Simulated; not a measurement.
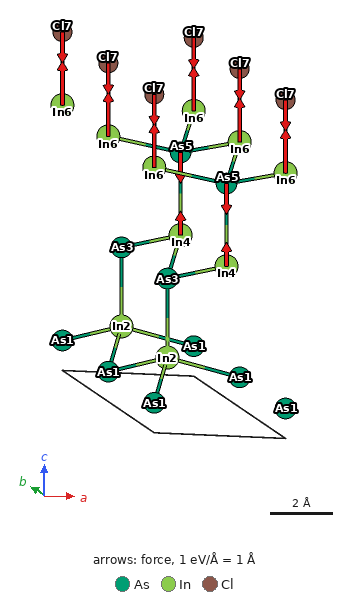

Starting geometry of a slab of composition In3As3Cl (cut from the F-43m phase) with the computed forces as red arrows. A ball-and-stick model of the 1 × 2 repeat of the cell, outlined in the plane, without the vacuum, seen slightly off an axis.

Case: Cl put at a top In site. The slab is the (1 1 1) face of InAs with Cl on it. 3 atoms are held fixed.

These are results of DFT PBEsol, scalar-relativistic, plane waves, PAW, not measurements.

Input
```yaml
crystal:
  lattice:
    - [4.3044884355, 0.0, 0.0]
    - [-2.1522442178, 3.7277963355, 0.0]
    - [0.0, 0.0, 26.9078502031]
  atoms:
    - { symbol: As, position: [0.0, 0.0, 0.3158929434] }
    - { symbol: In, position: [0.3333333333, 0.6666666667, 0.3485469836] }
    - { symbol: As, position: [0.3333333333, 0.6666666667, 0.4465091042] }
    - { symbol: In, position: [0.6666666667, 0.3333333333, 0.4769106342] }
    - { symbol: As, position: [0.6666666667, 0.3333333333, 0.5795009405] }
    - { symbol: In, position: [0.0, 0.0, 0.6075494831] }
    - { symbol: Cl, position: [0.0, 0.0, 0.6982293398] }
basis:
  ecutwfc: 420
kpoints:
  mp_grid: { grid: [9, 9, 1] }
hamiltonian:
  xc: pbesol
scf:
  occupations: { method: gaussian, width: 0.1 }
output:
  forces: true
  eigenvalues: true
  write_density: true
  write_potential: true
  elf: true
  volumetric_format: npy
relax:
  adjacent_minimum: "off"
  f_tol: 0.03
  max_steps: 70
  constraints: [{ sites: [0, 1, 2] }]
efield:
  axis: 3
  dipole_correction: true
  ramp_width: 0.04
```

Run as
```bash
dft run input.yaml --threads 2 --pin off --max-ram 5120MiB --backend cpu --events-out ev --progress --plain --runs-dir out
```

**What follows when this structure is relaxed?**

It isn't relaxed: the largest force vector, on In6, is 1.49 eV/Å. The atoms end up moving mostly along the starting forces (cosine between the two patterns 0.87). The atom that moves furthest is In6 (0.12 Å along the normal (+c)). Largest moves by element: In 0.12 Å, As 0.07 Å. Cl stays in place. The cell stays as it was. Near-neighbour distances that change, for instance: In4–As5 2.760 → 2.608 Å, In6–Cl7 2.440 → 2.318 Å, As5–In6 2.597 → 2.659 Å, As3–In4 2.616 → 2.644 Å. Bond angles that change, for instance: In4–As5–In6 106.9° → 110.8°, As5–In6–Cl7 106.9° → 110.8°, In6–As5–In6 111.9° → 108.1°. The energy falls by 0.177 eV per cell of the calculation in 3 accepted moves (4 points after the start). Largest force component left free by the constraints: 1.5 eV/Å at the start, 0.022 eV/Å at the end. 1 step only repeated the SCF at the same geometry. The run took 73 s on 2 threads of Intel(R) Xeon(R) Platinum 8259CL CPU @ 2.50GHz (Skylake/Cascade Lake), with other jobs on the host, peak memory 0.83 GiB.

Limits of the set-up: the cell has an odd number of electrons but was run without spin polarisation; the periodic images lie only 4.3 Å apart, so the values are limited by the cell's size.
